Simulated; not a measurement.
NaTaO3: geometry relaxation (part 1 of 2)

System: NaTaO3 (P4/mbm, 10 atoms in the cell).
Method: DFT PBE+D3(BJ), scalar-relativistic, plane waves, PAW, no spin polarisation.

The structure derives from an entry of the Crystallography Open Database. Figures and captions count atoms from 1; the log counts them from 0 in places.

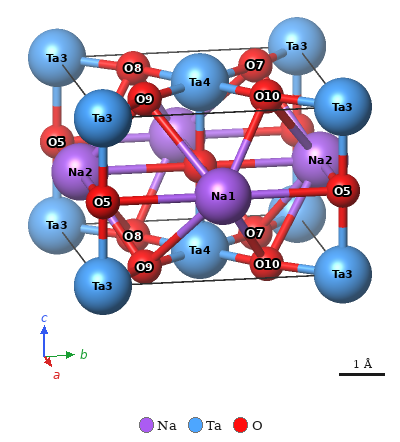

The input geometry (ball-and-stick view of the cell of the calculation, seen slightly off an axis; atoms are numbered from 1 in the order of the input).

Input:
```yaml
crystal:
  lattice:
    - [5.5503, 0.0, 0.0]
    - [0.0, 5.5503, 0.0]
    - [0.0, 0.0, 3.9335]
  atoms:
    - { symbol: Na, position: [0.0, 0.5, 0.5] }
    - { symbol: Na, position: [0.5, 0.0, 0.5] }
    - { symbol: Ta, position: [0.0, 0.0, 0.0] }
    - { symbol: Ta, position: [0.5, 0.5, 0.0] }
    - { symbol: O, position: [0.0, 0.0, 0.5] }
    - { symbol: O, position: [0.5, 0.5, 0.5] }
    - { symbol: O, position: [0.2741, 0.7741, 0.0] }
    - { symbol: O, position: [0.2259, 0.2741, 0.0] }
    - { symbol: O, position: [0.7259, 0.2259, 0.0] }
    - { symbol: O, position: [0.7741, 0.7259, 0.0] }
basis:
  ecutwfc: 420
kpoints:
  mp_grid: { grid: [4, 4, 6] }
hamiltonian:
  xc: pbe
  dispersion: d3bj
scf:
  occupations: { method: gaussian, width: 0.02 }
output:
  forces: true
  stress: true
  eigenvalues: true
  write_density: true
  write_potential: true
  elf: true
  volumetric_format: npy
relax:
  adjacent_minimum: "off"
  f_tol: 0.02
  max_steps: 70
  cell: { stress_tol: 0.1 }
```

Launched with:
```bash
dft run input.yaml --threads 2 --pin off --max-ram 5120MiB --backend cpu --events-out ev --progress --plain --runs-dir out
```

What the program printed:
```
Engine: dft, aarch64-unknown-linux-gnu
Pseudopotentials: kind: paw
Pseudopotential: Na, paw, valence charge 9, recommended cutoff 420 eV (normal), Na.paw
Pseudopotential: Ta, paw, valence charge 13, recommended cutoff 420 eV (normal), Ta.paw
Pseudopotential: O, paw, valence charge 6, recommended cutoff 420 eV (normal), O.paw
Functional definition: PBE
  parameter kappa = 0.804
  parameter beta = 0.06672455060314922
  exchange = pbe_x(kappa = kappa, mu = beta*pi^2/3)
  correlation = pbe_c(beta = beta)
Crystal: 10 atoms, lattice volume = 121.175 Å³
Basis set: ecut = 420 eV, 2393 PW (Γ), exchange–correlation on 80×80×54 points (8 copies of the dense FFT grid, shifted against one another)
Bands: 50, of which v1, the nominal top of the filled ones, is band 40 counted from 1 (39 counted from 0)
Symmetry: 16 space group operations
Space group: P4/mbm (ITA 127), of the structure as read, at distance tolerance 4.9e-5 Å
k-points: 24 of 96
Non-local potential: Na, projectors of the file, l = 0: 3, l = 1: 2, l = 2: 1
Non-local potential: Ta, projectors of the file, l = 0: 3, l = 1: 2, l = 2: 2, l = 3: 1
Non-local potential: O, projectors of the file, l = 0: 2, l = 1: 2, l = 2: 1
PAW form: soft (Blöchl's): semilocal exchange-correlation on the pseudo side does not see the compensation charge
PAW one-centre angular grid: Na, 110 points (default); XC on 64 Gauss nodes
PAW one-centre angular grid: Ta, 590 points (default); XC on 64 Gauss nodes
PAW one-centre angular grid: O, 110 points (default); XC on 64 Gauss nodes
Initial density: superposition of atomic densities (neutral atoms: chi_scale 0, normalization atom), corrected by the library's trained network
Initial wavefunctions: pseudopotential atomic-orbital guess
Functional: x = pbe(κ = 0.804, μ = 0.2195149727645171), c = pbe(β = 0.06672455060314922)
SCF iter   1: F=—  HF=-26255.605620 eV  |F-HF|=—  |Δ(HF+E_count)|=         —  Δρ=1.26e-3  dr2=1.68e-3  ethr=1.77e-3  ⟨swp⟩=6.5  Hψ=4719  notcnv=0  defer=3
preconditioner: auto → Resta (q_TF=auto, 2.546 Å⁻¹)  ε∞=3.8  [insulator: Δε(μ)=2.386 eV  Ē_g=15.479 eV  σ=0.020 eV  W_gap=1.00  n_scr=38 (ndim 8)  ℏωp=26.1 eV  f_vac=0.034  D(μ)=0.00/eV (n_scr^D=0)  ε∞_Penn≈3.8]
SCF iter   2: F=—  HF=-26255.605549 eV  |F-HF|=—  |Δ(HF+E_count)|=   7.09e-5  Δρ=6.46e-4  dr2=2.09e-4  ethr=2.10e-6  ⟨swp⟩=2.0  Hψ=2389  notcnv=0  defer=68
SCF iter   3: F=—  HF=-26255.605797 eV  |F-HF|=—  |Δ(HF+E_count)|=   2.48e-4  Δρ=2.87e-4  dr2=5.56e-5  ethr=2.62e-7  ⟨swp⟩=2.0  Hψ=1625  notcnv=0  defer=68
SCF iter   4: F=—  HF=-26255.605322 eV  |F-HF|=—  |Δ(HF+E_count)|=   4.76e-4  Δρ=5.44e-5  dr2=2.99e-6  ethr=6.95e-8  ⟨swp⟩=2.0  Hψ=1934  notcnv=0  defer=68
SCF iter   5: F=—  HF=-26255.605324 eV  |F-HF|=—  |Δ(HF+E_count)|=   2.75e-6  Δρ=3.62e-5  dr2=1.30e-6  ethr=3.74e-9  ⟨swp⟩=2.0  Hψ=1660  notcnv=0  defer=68
SCF iter   6: F=—  HF=-26255.605324 eV  |F-HF|=—  |Δ(HF+E_count)|=   8.92e-8  Δρ=1.22e-5  dr2=1.07e-7  ethr=1.62e-9  ⟨swp⟩=2.0  Hψ=1647  notcnv=0  defer=68
SCF iter   7: F=-26255.605324 eV  HF=-26255.605324 eV  |F-HF|=8.12e-9  |Δ(HF+E_count)|=   1.62e-7  Δρ=2.07e-6  dr2=3.15e-9  ethr=1.25e-10  ⟨swp⟩=13.2  Hψ=7312  notcnv=0
SCF 1 converged in 7 iterations: F = -26255.605324 eV  dr2 = 3.15e-9
  greatest PAW one-centre occupation: 0.999 electrons in one spin orbital (limit 2), on the Ta atom at site 2 (counted from 0), in its partial waves of l = 0
relax step   1: F+E_penalty+E_count = -26255.60532437 eV  Δ(F+E_penalty+E_count) = +0.000e0 eV  max|allowed force component| = 1.355e-1 eV/Å  Δτ_max = 0.0000 Å  P = +3.330 GPa  Ω = 121.175 Å³  (7 SCF iters, dr2 threshold 1.00e-7 eV, accepted)
Crystal: 10 atoms, lattice volume = 123.095 Å³
Basis set: ecut = 420 eV, 2409 PW (Γ), exchange–correlation on 80×80×54 points (8 copies of the dense FFT grid, shifted against one another)
Initial density: handed on by an earlier stage of this run
Initial wavefunctions: those handed on with the density
iter 1 solved again at ethr=1.28e-5 eV; its pass at ethr=3.10e-3 eV (dr2=1.02e-2 eV) is discarded
SCF iter   1: F=—  HF=-26255.640105 eV  |F-HF|=—  |Δ(HF+E_count)|=         —  Δρ=3.31e-3  dr2=1.03e-2  ethr=1.28e-5  ⟨swp⟩=2.9  Hψ=5847  notcnv=0
preconditioner: auto → Resta (q_TF=auto, 2.539 Å⁻¹)  ε∞=3.9  [insulator: Δε(μ)=2.363 eV  Ē_g=15.335 eV  σ=0.020 eV  W_gap=1.00  n_scr=38 (ndim 8)  ℏωp=25.9 eV  f_vac=0.040  D(μ)=0.00/eV (n_scr^D=0)  ε∞_Penn≈3.9]
SCF iter   2: F=—  HF=-26255.637913 eV  |F-HF|=—  |Δ(HF+E_count)|=   2.19e-3  Δρ=1.43e-3  dr2=2.39e-3  ethr=1.28e-5  ⟨swp⟩=2.0  Hψ=1909  notcnv=0
SCF iter   3: F=—  HF=-26255.637629 eV  |F-HF|=—  |Δ(HF+E_count)|=   2.85e-4  Δρ=7.44e-4  dr2=5.95e-4  ethr=2.99e-6  ⟨swp⟩=2.7  Hψ=1886  notcnv=0
SCF iter   4: F=—  HF=-26255.637007 eV  |F-HF|=—  |Δ(HF+E_count)|=   6.21e-4  Δρ=1.69e-4  dr2=2.65e-5  ethr=7.44e-7  ⟨swp⟩=2.0  Hψ=1742  notcnv=0
SCF iter   5: F=—  HF=-26255.637022 eV  |F-HF|=—  |Δ(HF+E_count)|=   1.46e-5  Δρ=4.62e-5  dr2=2.37e-6  ethr=3.32e-8  ⟨swp⟩=2.1  Hψ=1665  notcnv=0
SCF iter   6: F=—  HF=-26255.637022 eV  |F-HF|=—  |Δ(HF+E_count)|=   4.05e-7  Δρ=3.14e-5  dr2=1.06e-6  ethr=1.25e-9  ⟨swp⟩=11.5  Hψ=9816  notcnv=0
SCF iter   7: F=-26255.637022 eV  HF=-26255.637022 eV  |F-HF|=3.19e-8  |Δ(HF+E_count)|=   4.45e-8  Δρ=1.09e-5  dr2=1.01e-7  ethr=1.25e-9  ⟨swp⟩=9.1  Hψ=7304  notcnv=0
SCF 2 converged in 7 iterations: F = -26255.637022 eV  dr2 = 1.01e-7
  greatest PAW one-centre occupation: 0.999 electrons in one spin orbital (limit 2), on the Ta atom at site 3 (counted from 0), in its partial waves of l = 0
relax step   2: F+E_penalty+E_count = -26255.63702236 eV  Δ(F+E_penalty+E_count) = -3.170e-2 eV  max|allowed force component| = 1.017e-1 eV/Å  Δτ_max = 0.0321 Å  P = -0.622 GPa  Ω = 123.095 Å³  energy of the carried Pulay correction = -6.882e-3 eV  (7 SCF iters, dr2 threshold 1.00e-6 eV, accepted)
Crystal: 10 atoms, lattice volume = 122.853 Å³
iter 1 solved again at ethr=2.07e-5 eV; its pass at ethr=3.10e-3 eV (dr2=1.66e-2 eV) is discarded
SCF iter   1: F=—  HF=-26255.680580 eV  |F-HF|=—  |Δ(HF+E_count)|=         —  Δρ=4.49e-3  dr2=1.70e-2  ethr=2.07e-5  ⟨swp⟩=2.9  Hψ=5751  notcnv=0
preconditioner: auto → Resta (q_TF=auto, 2.540 Å⁻¹)  ε∞=3.9  [insulator: Δε(μ)=2.365 eV  Ē_g=15.285 eV  σ=0.020 eV  W_gap=1.00  n_scr=38 (ndim 8)  ℏωp=26.0 eV  f_vac=0.032  D(μ)=0.00/eV (n_scr^D=0)  ε∞_Penn≈3.9]
SCF iter   2: F=—  HF=-26255.680494 eV  |F-HF|=—  |Δ(HF+E_count)|=   8.60e-5  Δρ=2.69e-3  dr2=6.18e-3  ethr=2.07e-5  ⟨swp⟩=1.5  Hψ=1213  notcnv=0
SCF iter   3: F=—  HF=-26255.681109 eV  |F-HF|=—  |Δ(HF+E_count)|=   6.15e-4  Δρ=1.20e-3  dr2=1.50e-3  ethr=7.72e-6  ⟨swp⟩=2.0  Hψ=1825  notcnv=0
SCF iter   4: F=—  HF=-26255.680805 eV  |F-HF|=—  |Δ(HF+E_count)|=   3.04e-4  Δρ=1.96e-4  dr2=4.19e-5  ethr=1.87e-6  ⟨swp⟩=2.0  Hψ=1718  notcnv=0
SCF iter   5: F=—  HF=-26255.680433 eV  |F-HF|=—  |Δ(HF+E_count)|=   3.72e-4  Δρ=7.22e-5  dr2=4.61e-6  ethr=5.24e-8  ⟨swp⟩=2.0  Hψ=2023  notcnv=0
SCF iter   6: F=—  HF=-26255.680436 eV  |F-HF|=—  |Δ(HF+E_count)|=   3.02e-6  Δρ=3.27e-5  dr2=1.17e-6  ethr=1.25e-9  ⟨swp⟩=11.5  Hψ=9791  notcnv=0
SCF iter   7: F=-26255.680436 eV  HF=-26255.680436 eV  |F-HF|=1.77e-8  |Δ(HF+E_count)|=   1.45e-7  Δρ=1.22e-5  dr2=1.38e-7  ethr=1.25e-9  ⟨swp⟩=9.8  Hψ=7736  notcnv=0
SCF 3 converged in 7 iterations: F = -26255.680436 eV  dr2 = 1.38e-7
  Residual-converged pass: ⟨swp⟩=1.0  Hψ=1296  notcnv=0  max |occ|·‖R‖ = 7.0e-9 eV (tolerance 1.0e-8 eV)  dr2=1.38e-7  dr2_onsite=7.05e-9  max |Δocc| = 0.0e0
relax step   3: F+E_penalty+E_count = -26255.68043623 eV  Δ(F+E_penalty+E_count) = -4.341e-2 eV  max|allowed force component| = 6.768e-2 eV/Å  Δτ_max = 0.0801 Å  P = -1.917 GPa  Ω = 122.853 Å³  energy of the carried Pulay correction = -6.021e-3 eV  (7 SCF iters, dr2 threshold 1.00e-6 eV, accepted)
Crystal: 10 atoms, lattice volume = 120.176 Å³
Basis set: ecut = 420 eV, 2361 PW (Γ), exchange–correlation on 80×80×54 points (8 copies of the dense FFT grid, shifted against one another)
iter 1 solved again at ethr=1.20e-4 eV; its pass at ethr=3.10e-3 eV (dr2=9.57e-2 eV) is discarded
SCF iter   1: F=—  HF=-26255.678086 eV  |F-HF|=—  |Δ(HF+E_count)|=         —  Δρ=1.05e-2  dr2=9.56e-2  ethr=1.20e-4  ⟨swp⟩=2.5  Hψ=5563  notcnv=0
preconditioner: auto → Resta (q_TF=auto, 2.549 Å⁻¹)  ε∞=4.0  [insulator: Δε(μ)=2.391 eV  Ē_g=15.220 eV  σ=0.020 eV  W_gap=1.00  n_scr=30 (ndim 8)  ℏωp=26.2 eV  f_vac=0.030  D(μ)=0.00/eV (n_scr^D=0)  ε∞_Penn≈4.0]
SCF iter   2: F=—  HF=-26255.676703 eV  |F-HF|=—  |Δ(HF+E_count)|=   1.38e-3  Δρ=6.38e-3  dr2=3.38e-2  ethr=1.20e-4  ⟨swp⟩=2.0  Hψ=1407  notcnv=0
SCF iter   3: F=—  HF=-26255.679955 eV  |F-HF|=—  |Δ(HF+E_count)|=   3.25e-3  Δρ=2.95e-3  dr2=9.22e-3  ethr=4.23e-5  ⟨swp⟩=2.2  Hψ=1934  notcnv=0
SCF iter   4: F=—  HF=-26255.678138 eV  |F-HF|=—  |Δ(HF+E_count)|=   1.82e-3  Δρ=4.95e-4  dr2=2.32e-4  ethr=1.15e-5  ⟨swp⟩=2.0  Hψ=1917  notcnv=0
SCF iter   5: F=—  HF=-26255.677870 eV  |F-HF|=—  |Δ(HF+E_count)|=   2.68e-4  Δρ=1.96e-4  dr2=3.87e-5  ethr=2.90e-7  ⟨swp⟩=2.0  Hψ=1917  notcnv=0
SCF iter   6: F=—  HF=-26255.677878 eV  |F-HF|=—  |Δ(HF+E_count)|=   8.46e-6  Δρ=1.20e-4  dr2=1.37e-5  ethr=4.84e-8  ⟨swp⟩=2.0  Hψ=1726  notcnv=0
SCF iter   7: F=-26255.677878 eV  HF=-26255.677877 eV  |F-HF|=5.47e-7  |Δ(HF+E_count)|=   1.24e-6  Δρ=2.42e-5  dr2=3.75e-7  ethr=1.25e-9  ⟨swp⟩=8.7  Hψ=8319  notcnv=0
SCF 4 converged in 7 iterations: F = -26255.677878 eV  dr2 = 3.75e-7
relax step   4: F+E_penalty+E_count = -26255.67787752 eV  Δ(F+E_penalty+E_count) = +2.559e-3 eV  max|allowed force component| = 2.490e-1 eV/Å  Δτ_max = 0.1958 Å  P = -3.180 GPa  Ω = 120.176 Å³  energy of the carried Pulay correction = +3.623e-3 eV  (7 SCF iters, dr2 threshold 1.00e-6 eV, rejected (line search))
Crystal: 10 atoms, lattice volume = 120.232 Å³
iter 1 solved again at ethr=3.17e-5 eV; its pass at ethr=3.10e-3 eV (dr2=2.53e-2 eV) is discarded
SCF iter   1: F=—  HF=-26255.734983 eV  |F-HF|=—  |Δ(HF+E_count)|=         —  Δρ=5.52e-3  dr2=2.63e-2  ethr=3.17e-5  ⟨swp⟩=2.5  Hψ=5017  notcnv=0
preconditioner: auto → Resta (q_TF=auto, 2.549 Å⁻¹)  ε∞=3.9  [insulator: Δε(μ)=2.364 eV  Ē_g=15.287 eV  σ=0.020 eV  W_gap=1.00  n_scr=30 (ndim 8)  ℏωp=26.2 eV  f_vac=0.034  D(μ)=0.00/eV (n_scr^D=0)  ε∞_Penn≈3.9]
SCF iter   2: F=—  HF=-26255.733333 eV  |F-HF|=—  |Δ(HF+E_count)|=   1.65e-3  Δρ=3.17e-3  dr2=9.44e-3  ethr=3.17e-5  ⟨swp⟩=2.0  Hψ=1411  notcnv=0
SCF iter   3: F=—  HF=-26255.733290 eV  |F-HF|=—  |Δ(HF+E_count)|=   4.29e-5  Δρ=1.35e-3  dr2=2.01e-3  ethr=1.18e-5  ⟨swp⟩=2.0  Hψ=1874  notcnv=0
SCF iter   4: F=—  HF=-26255.732860 eV  |F-HF|=—  |Δ(HF+E_count)|=   4.30e-4  Δρ=2.70e-4  dr2=7.84e-5  ethr=2.51e-6  ⟨swp⟩=2.0  Hψ=1728  notcnv=0
SCF iter   5: F=—  HF=-26255.732309 eV  |F-HF|=—  |Δ(HF+E_count)|=   5.51e-4  Δρ=7.63e-5  dr2=6.01e-6  ethr=9.80e-8  ⟨swp⟩=2.0  Hψ=1920  notcnv=0
SCF iter   6: F=—  HF=-26255.732306 eV  |F-HF|=—  |Δ(HF+E_count)|=   2.89e-6  Δρ=5.46e-5  dr2=2.79e-6  ethr=7.51e-9  ⟨swp⟩=2.0  Hψ=2112  notcnv=0
SCF iter   7: F=—  HF=-26255.732305 eV  |F-HF|=—  |Δ(HF+E_count)|=   5.22e-7  Δρ=1.50e-5  dr2=2.27e-7  ethr=3.49e-9  ⟨swp⟩=2.0  Hψ=1726  notcnv=0
SCF iter   8: F=—  HF=-26255.732305 eV  |F-HF|=—  |Δ(HF+E_count)|=   1.88e-8  Δρ=3.77e-6  dr2=1.18e-8  ethr=2.83e-10  ⟨swp⟩=2.0  Hψ=1638  notcnv=0
SCF iter   9: F=—  HF=-26255.732306 eV  |F-HF|=—  |Δ(HF+E_count)|=   1.87e-8  Δρ=8.57e-7  dr2=1.08e-9  ethr=1.47e-11  ⟨swp⟩=2.0  Hψ=1661  notcnv=0
SCF iter  10: F=-26255.732306 eV  HF=-26255.732306 eV  |F-HF|=3.27e-11  |Δ(HF+E_count)|=   1.50e-9  Δρ=1.81e-7  dr2=6.89e-11  ethr=1.00e-12  ⟨swp⟩=6.6  Hψ=5453  notcnv=0
SCF 5 converged in 10 iterations: F = -26255.732306 eV  dr2 = 6.89e-11
relax step   5: F+E_penalty+E_count = -26255.73230550 eV  Δ(F+E_penalty+E_count) = -5.187e-2 eV  max|allowed force component| = 1.680e-2 eV/Å  Δτ_max = 0.0979 Å  P = -0.135 GPa  Ω = 120.232 Å³  energy of the carried Pulay correction = +3.417e-3 eV  (10 SCF iters, accepted)
Crystal: 10 atoms, lattice volume = 119.922 Å³
iter 1 solved again at ethr=5.65e-7 eV; its pass at ethr=3.10e-3 eV (dr2=4.52e-4 eV) is discarded
SCF iter   1: F=—  HF=-26255.734760 eV  |F-HF|=—  |Δ(HF+E_count)|=         —  Δρ=7.39e-4  dr2=4.59e-4  ethr=5.65e-7  ⟨swp⟩=2.8  Hψ=4965  notcnv=0
preconditioner: auto → Resta (q_TF=auto, 2.550 Å⁻¹)  ε∞=3.9  [insulator: Δε(μ)=2.385 eV  Ē_g=15.325 eV  σ=0.020 eV  W_gap=1.00  n_scr=30 (ndim 8)  ℏωp=26.3 eV  f_vac=0.032  D(μ)=0.00/eV (n_scr^D=0)  ε∞_Penn≈3.9]
SCF iter   2: F=—  HF=-26255.734750 eV  |F-HF|=—  |Δ(HF+E_count)|=   1.00e-5  Δρ=4.42e-4  dr2=1.59e-4  ethr=5.65e-7  ⟨swp⟩=1.9  Hψ=1231  notcnv=0
SCF iter   3: F=—  HF=-26255.734770 eV  |F-HF|=—  |Δ(HF+E_count)|=   1.93e-5  Δρ=2.75e-4  dr2=8.02e-5  ethr=1.99e-7  ⟨swp⟩=2.0  Hψ=1709  notcnv=0
SCF iter   4: F=—  HF=-26255.734177 eV  |F-HF|=—  |Δ(HF+E_count)|=   5.93e-4  Δρ=3.75e-5  dr2=1.16e-6  ethr=1.00e-7  ⟨swp⟩=2.0  Hψ=1920  notcnv=0
SCF iter   5: F=—  HF=-26255.734178 eV  |F-HF|=—  |Δ(HF+E_count)|=   8.73e-7  Δρ=1.58e-5  dr2=2.00e-7  ethr=1.45e-9  ⟨swp⟩=2.0  Hψ=2033  notcnv=0
SCF iter   6: F=-26255.734178 eV  HF=-26255.734178 eV  |F-HF|=3.80e-8  |Δ(HF+E_count)|=   5.98e-8  Δρ=8.54e-6  dr2=5.94e-8  ethr=1.98e-10  ⟨swp⟩=8.9  Hψ=7114  notcnv=0
SCF 6 converged in 6 iterations: F = -26255.734178 eV  dr2 = 5.94e-8
relax step   6: F+E_penalty+E_count = -26255.73417800 eV  Δ(F+E_penalty+E_count) = -1.872e-3 eV  max|allowed force component| = 9.387e-4 eV/Å  Δτ_max = 0.0131 Å  P = +0.005 GPa  Ω = 119.922 Å³  energy of the carried Pulay correction = +4.548e-3 eV  (6 SCF iters, dr2 threshold 1.58e-7 eV, accepted)
Initial wavefunctions: pseudopotential atomic-orbital guess (no wavefunctions were taken with the density)
iter 1 solved again at ethr=1.62e-8 eV; its pass at ethr=3.10e-3 eV (dr2=1.30e-5 eV) is discarded
SCF iter   1: F=—  HF=-26255.730661 eV  |F-HF|=—  |Δ(HF+E_count)|=         —  Δρ=1.85e-4  dr2=2.67e-6  ethr=1.62e-8  ⟨swp⟩=3.2  Hψ=8324  notcnv=0
preconditioner: auto → Resta (q_TF=auto, 2.550 Å⁻¹)  ε∞=3.9  [insulator: Δε(μ)=2.381 eV  Ē_g=15.321 eV  σ=0.020 eV  W_gap=1.00  n_scr=30 (ndim 8)  ℏωp=26.3 eV  f_vac=0.032  D(μ)=0.00/eV (n_scr^D=0)  ε∞_Penn≈3.9]
SCF iter   2: F=—  HF=-26255.730386 eV  |F-HF|=—  |Δ(HF+E_count)|=   2.74e-4  Δρ=9.45e-5  dr2=7.79e-7  ethr=3.34e-9  ⟨swp⟩=2.0  Hψ=2160  notcnv=0
SCF iter   3: F=—  HF=-26255.730481 eV  |F-HF|=—  |Δ(HF+E_count)|=   9.45e-5  Δρ=2.35e-5  dr2=3.15e-7  ethr=9.74e-10  ⟨swp⟩=2.0  Hψ=1842  notcnv=0
SCF iter   4: F=—  HF=-26255.730483 eV  |F-HF|=—  |Δ(HF+E_count)|=   1.96e-6  Δρ=3.54e-6  dr2=4.64e-9  ethr=3.94e-10  ⟨swp⟩=2.0  Hψ=1695  notcnv=0
SCF iter   5: F=—  HF=-26255.730483 eV  |F-HF|=—  |Δ(HF+E_count)|=   4.36e-8  Δρ=1.16e-6  dr2=8.95e-10  ethr=5.80e-12  ⟨swp⟩=2.0  Hψ=1884  notcnv=0
SCF iter   6: F=-26255.730483 eV  HF=-26255.730483 eV  |F-HF|=7.28e-11  |Δ(HF+E_count)|=  8.88e-10  Δρ=2.63e-7  dr2=7.01e-11  ethr=1.00e-12  ⟨swp⟩=6.2  Hψ=5441  notcnv=0
SCF 7 converged in 6 iterations: F = -26255.730483 eV  dr2 = 7.01e-11
relax step   7: F+E_penalty+E_count = -26255.73048281 eV  Δ(F+E_penalty+E_count) = +3.695e-3 eV  max|allowed force component| = 8.708e-4 eV/Å  Δτ_max = 0.0000 Å  P = -0.051 GPa  Ω = 119.922 Å³  stress off target by 9.11e-2 GPa  SCF on the basis re-selected at this cell (its energy is not comparable with the rows above)  (6 SCF iters)
```

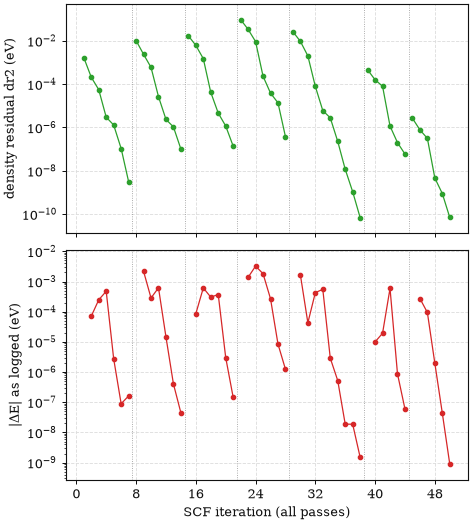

Convergence of the self-consistent field: density residual dr2 and size of the energy change against the SCF iteration. The dotted lines part the SCF passes of the relaxation: geometry steps, rejected trials and re-solves on a re-selected basis. The 7 passes take 6 to 10 iterations each, 50 in all.

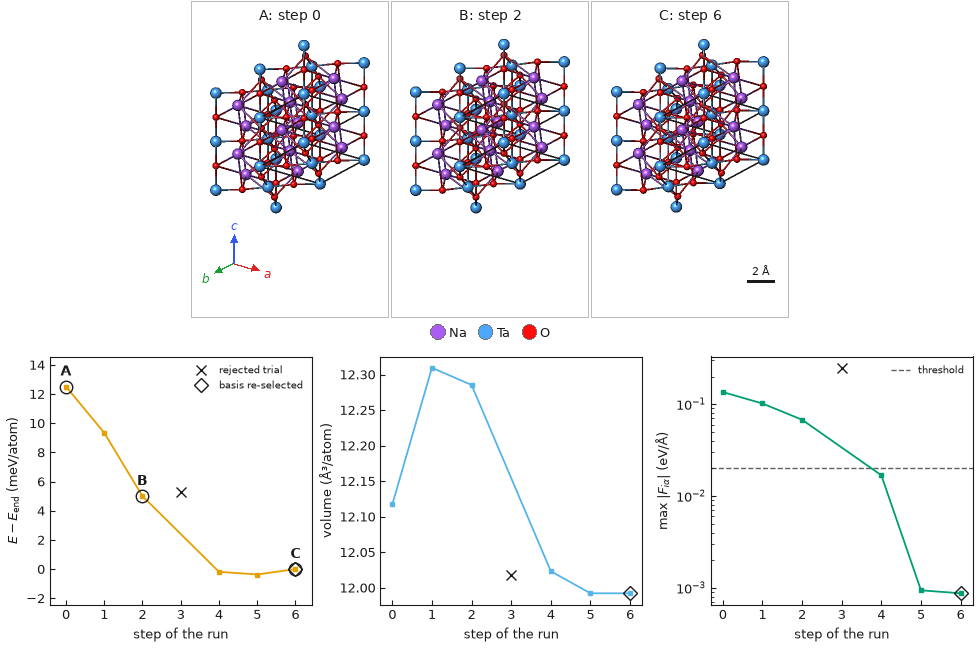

Frames of the relaxation (ball-and-stick view of the cell of the calculation, repeated 1 × 2 × 2, seen at an oblique angle) above the curves, on which the letters mark them (the first geometry is step 0 here and step 1 in the log).

Run time: the PBE+D3(BJ) cell relaxation behind this (10 atoms in its input) needed 33 s on 2 threads of Arm Neoverse V2, with a peak memory of 0.47 GiB. The host was shared with other jobs. The program was a development build.
